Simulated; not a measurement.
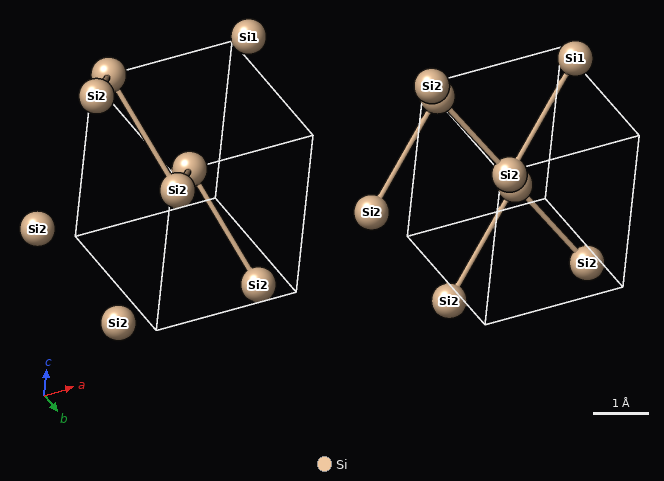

Two geometries of solid Si (set up in P-1), drawn at one scale. One is the start of a relaxation, the other its converged end. Style: ball-and-stick. Shown: the cell of the calculation, from a free direction.

These are results of DFT r2SCAN, scalar-relativistic, plane waves, PAW, not measurements. Set-up: plane-wave cutoff 500 eV; k-point mesh 14 × 14 × 14; occupations gaussian; smearing width 0.15 eV; no spin polarisation; cell and atoms relaxed; force threshold 0.01 eV/Å; at most 80 steps.

Which geometry has the lower energy?

The left one is the relaxed one. Case: all atoms moved at random, sigma 0.25 Å for each component; relaxed back. The largest moves relative to the cell, 0.37 Å, are those of Si1 and Si2. Si1 goes along +c. Cell: a 2.629 → 2.669 Å (+1.5 %), b = c 3.624 → 3.635 Å (+0.3 %), α 77.9° → 81.9°, β 68.7° → 68.5°, γ 68.7° → 68.5°. Volume +2.2 %. Among the contacts that change: Si1–Si2 2.478 → 3.090 Å, Si1–Si2 (another image) 3.011 → 2.483 Å, Si1–Si2 (another image) 2.963 → 2.483 Å, Si1–Si2 (another image) 2.105 → 2.482 Å. New near contacts form: Si1–Si2 (3.01 → 2.48 Å). Among the angles between lasting bonds that change: Si2–Si1–Si2 118.5° → 94.1°. The space group (tolerance 0.01 Å) goes from P-1 (No. 2) to Imma (No. 74). The energy falls by 666 meV per atom in 8 accepted moves (9 points after the start). The largest force component goes from 3 to 0.00078 eV/Å. Pressure: 25.40 GPa at the start and −0.03 GPa at the end. At 1 point the geometry stayed and the basis and grid were re-selected for the new cell (energy shift of less than 0.05 meV per atom at most each time). Cost: 8.1 min on 1 thread of Arm Neoverse V2 (shared host), peak memory 0.82 GiB.
